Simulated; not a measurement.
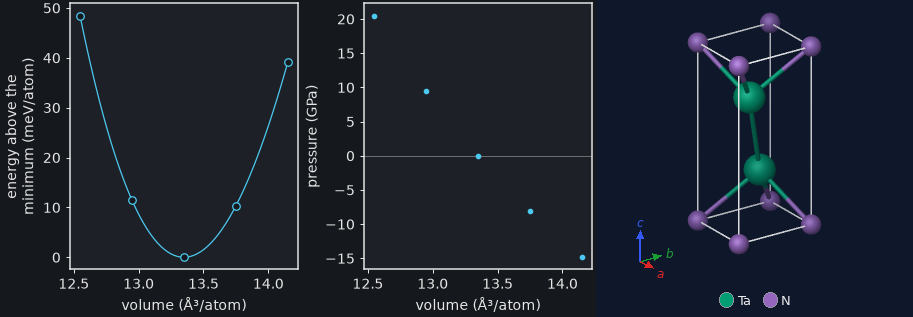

The picture above shows the energy above the minimum and pressure against volume for Ta₂N, space group P-3m1 (No. 164). The conventional cell is drawn beside the plot.

Cell as given: a = 3.074 Å, b = 3.074 Å, c = 4.895 Å, α = 90.00°, β = 90.00°, γ = 120.00°; 3 atoms.

Method: third-order Birch-Murnaghan fit to density functional energies at scaled volumes of the given relaxed cell, shape and atoms relaxed at each volume (as far as symmetry leaves them free); energies count from the fitted minimum; plane waves with PAW datasets, Γ-centred k mesh. Level: r2SCAN, no spin polarisation.

```tsv
setting	value
wave cutoff	500 eV
k mesh	15×15×10
occupations	Gaussian
smearing width	0.1 eV
```

How stiff is the solid, and where is its volume at rest?

A third-order Birch–Murnaghan fit gives V0 = 13.35 Å³/atom, B0 = 289 GPa and B′ = 4.4.

Read off the course of the pressure.

It falls from 20.52 GPa at volume 12.548 Å³/atom to −14.85 GPa at 14.150 Å³/atom, and changes sign near 13.35 Å³/atom.

Keep in mind: no spin polarisation, a magnetic state may lie lower.

Wall time of the runs with 3 atoms in the input, where recorded: r2SCAN fixed-volume relaxation (4 runs), 47 to 54 s each; r2SCAN cell relaxation, 72 s. They ran on one thread of Intel Xeon 6975P-C (Granite Rapids). This isn't a like-for-like benchmark. The hosts were shared with other jobs. The program was a development build.
